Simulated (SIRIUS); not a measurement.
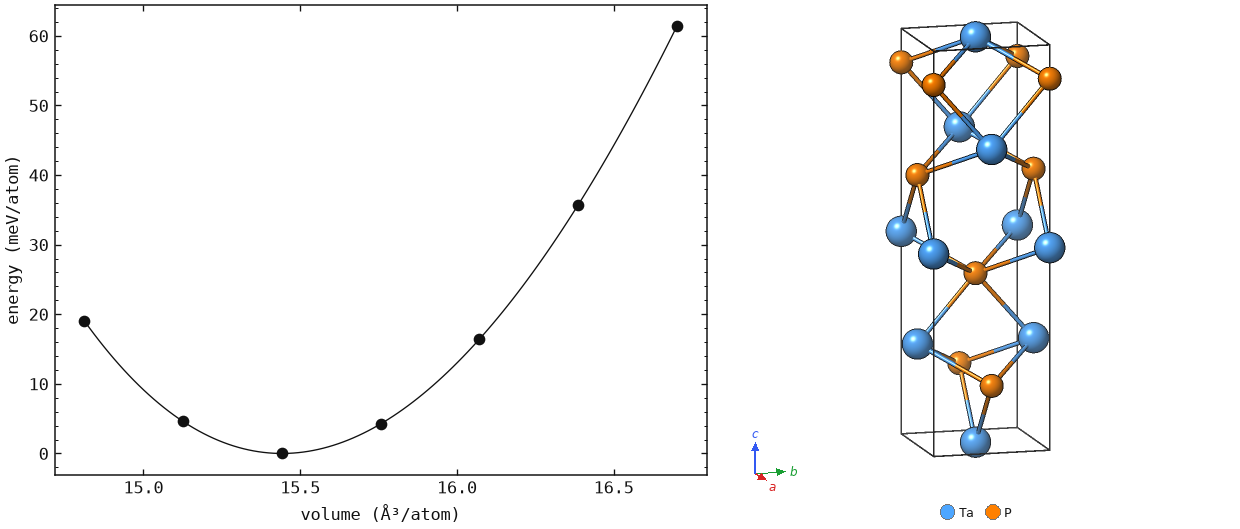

The picture above shows the energy against volume for TaP, space group I4_1md (No. 109). The conventional cell is drawn beside the plot.

Structure:
```xyz
4
Lattice="-1.6625 1.6625 5.7007 1.6625 -1.6625 5.7007 1.6625 1.6625 -5.7007" Properties=species:S:1:pos:R:3 pbc="T T T"
Ta    0.0000    0.0000    8.5463
Ta    1.6625    0.0000    5.6960
P     0.0000    0.0000    1.8974
P     0.0000    1.6625    4.7477
```

Calculation (SIRIUS 7.12.0): all-electron LAPW DFT, no spin polarisation; energies at scaled volumes of the given cell, shape and fractions fixed, counted from the fit's minimum, third-order Birch-Murnaghan fit. Level: PBEsol.

| setting | value |
| --- | --- |
| k mesh | 11×11×11 |
| occupations | Fermi–Dirac |
| smearing width | 0.05 eV |
| potentials | all electron FP LAPW |
| program settings | basis apw+lo standard, gk cutoff 3.74 1/bohr, pw cutoff 20 1/bohr |

This calculation gives: equilibrium volume 15.44 Å³/atom and bulk modulus 220 GPa.

Now the level changes from PBEsol to PBE. What happens?

The equilibrium volume rises from 15.44 to 15.88 Å³/atom (+2.8 %) and the bulk modulus falls from 220 to 205 GPa (−6.8 %).

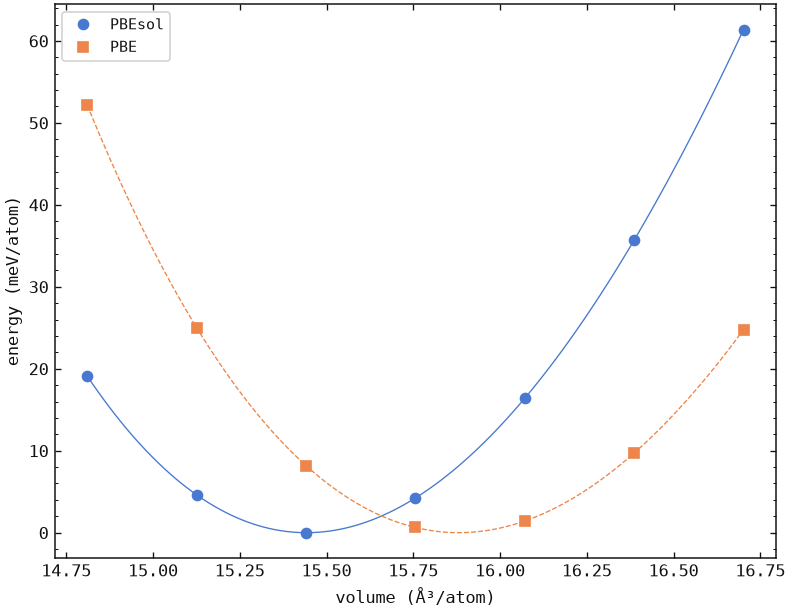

The two results together.

For both, limits of the calculation: shape and atomic fractions are frozen while scaling, which makes layered, chain and framework solids too stiff.

V0 and the bulk modulus come from third-order Birch–Murnaghan fits.

Wall-clock times with 4 atoms in the input: PBE equation of state, 21 min on 2 threads of AMD EPYC 9R45 (Zen 5); PBEsol equation of state, 28 min on 2 threads of Intel Xeon Platinum 8488C (Sapphire Rapids). Each time covers all that its run computed. The hosts were shared with other jobs, which can slow a run.
